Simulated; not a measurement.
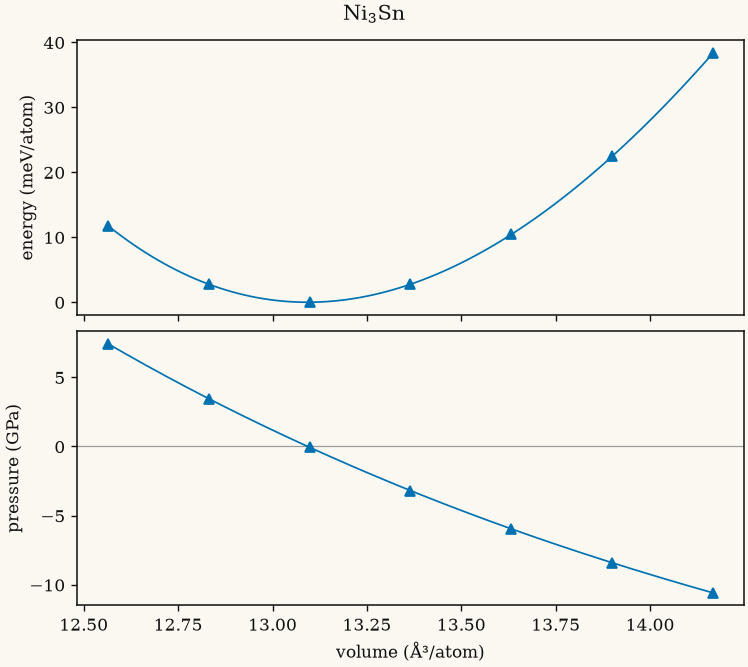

Calculation: plane-wave DFT, collinear spins; energies at scaled volumes of the given cell, shape and fractions fixed, counted from the fit's minimum, third-order Birch-Murnaghan fit. Level: PBE, collinear spin.

```json
{"setting": "k mesh", "value": "8×8×8"}
{"setting": "occupations", "value": "Fermi–Dirac"}
{"setting": "smearing width", "value": "0.05 eV"}
{"setting": "potentials", "value": "built-in PAW"}
{"setting": "wave cutoff", "value": "420 eV"}
{"setting": "density cutoff", "value": "1680 eV"}
```

Cell as given: a = 4.228 Å, b = 4.228 Å, c = 4.228 Å, α = 60.00°, β = 60.00°, γ = 60.00°; 4 atoms.

**Figure.** Energy and pressure against volume for Ni₃Sn, space group Fm-3m (No. 225).

A third-order Birch–Murnaghan fit gives V0 = 13.09 Å³/atom, B0 = 163 GPa and B′ = 4.9. The energy is 11.80 meV/atom at volume 12.56 Å³/atom and 38.37 meV/atom at 14.17 Å³/atom; the lowest computed point is at volume 13.10 Å³/atom (0.00 meV/atom), and no other minimum shows. The pressure falls from 7.44 GPa at volume 12.56 Å³/atom to −10.59 GPa at 14.17 Å³/atom, and changes sign near 13.09 Å³/atom.

Cost: the PBE equation of state behind this (4 atoms in its input) took 43 s of wall time on 2 threads of Arm Neoverse V2. The host was shared, and the program was a development build.
